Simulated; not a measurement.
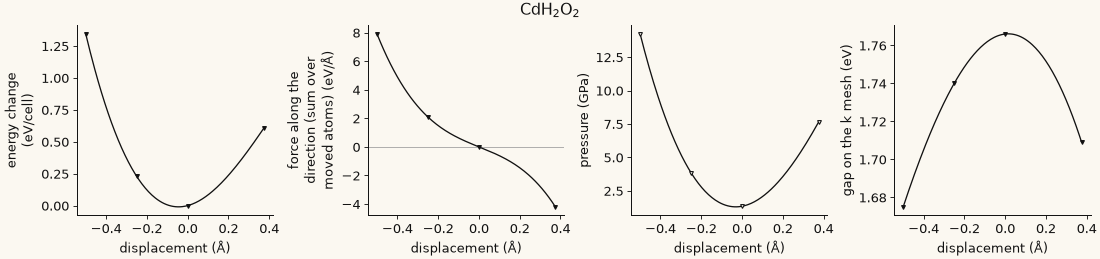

Caption: Energy change, force along the direction (sum over moved atoms), pressure and gap on the k mesh against displacement for CdH₂O₂, space group P-3m1 (No. 164).

The energy rises on both sides of the starting structure, which is therefore the lowest of these points. The energy change is 1.34 eV/cell at displacement −0.500 Å and 0.61 eV/cell at 0.375 Å; the lowest computed point is at displacement 0.000 Å (0.00 eV/cell), and no other minimum shows. The force along the direction (sum over moved atoms) falls from 7.9 eV/Å at displacement −0.500 Å to −4.2 eV/Å at 0.375 Å, and changes sign near 0.00 Å. The pressure goes from 14.2 GPa at displacement −0.500 Å to 7.6 GPa at 0.375 Å, not monotonically, with a low of 1.3 GPa at 0.000 Å. The gap on the k mesh stays open and runs from 1.675 eV at displacement −0.500 Å to 1.709 eV at 0.375 Å, with its largest value, 1.766 eV, at 0.000 Å.

Calculation: all atoms of one element of a crystal moved along a line, all else fixed, by plane-wave density functional theory with PAW datasets, free energies less that of the undisturbed cell, pressure positive in compression; scalar-relativistic. Level: PBE with D3(BJ), no spin polarisation.

wave cutoff 420 eV; k mesh 9×9×6; occupations Gaussian; smearing width 0.05 eV; k shift (0, 0, 0) (mesh steps); start as given; moved element Cd; direction (0, −0.876, −0.4822) (Cartesian unit vector).

Starting cell:
```
CELL_PARAMETERS angstrom
3.51553 0.00000 0.00000
-1.75776 3.04453 0.00000
0.00000 0.00000 4.64298
ATOMIC_POSITIONS crystal
Cd 0.00000 0.00000 0.00000
H 0.66667 0.33333 0.55096
H 0.33333 0.66667 0.44904
O 0.66667 0.33333 0.75937
O 0.33333 0.66667 0.24063
```

Note: odd k mesh can miss points on the zone edge; reference crystal is not relaxed.

Time and hardware: 4 of the runs behind this (PBE+D3(BJ) single point; inputs of 5 atoms) took 2.8 to 12 s of wall time each, on one thread (processor not recorded). The program was a development build.
